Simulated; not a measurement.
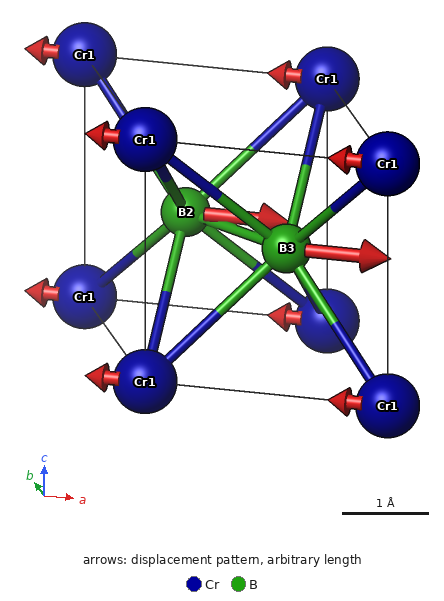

The lowest optical mode of crystalline CrB$_{2}$, space group P6/mmm (No. 191), at the zone centre. The red arrows give the relative displacements of the atoms. The picture is a ball-and-stick view of the cell of the calculation, seen from a free direction.

Theory: DFT PBE, scalar-relativistic, plane waves, PAW. Settings: plane-wave cutoff 420 eV; k-point mesh 18 × 18 × 16; occupations gaussian; smearing width 0.2 eV; collinear spin.

The frequencies depend somewhat on the k-mesh and the smearing.

Q: Is this crystal at a minimum with respect to the drawn distortion?

A: Yes: this softest mode has a real frequency, and so have all others here. That speaks for this wave vector alone: the rest of the zone isn't judged here. This is the E₁u mode (doubly degenerate; one member of the set is drawn) at 51.0 meV, the lowest optical level, infrared-active by symmetry. The B sublattice moves against the Cr sublattice, along a; the kinetic energy is shared as B 71 %, Cr 29 %. In this calculation the crystal has no gap, so free carriers would screen its infrared response.

The PBE phonon run behind this took 64 min on one thread of Intel Xeon at 2.7 GHz, with a peak memory of 2 GiB. The command was `dft run input.yaml --threads 1 --pin off --max-ram 2560MiB --backend cpu --events-out ev --progress --plain --runs-dir out`. The host was shared, so the time is rough. The program was a development build.
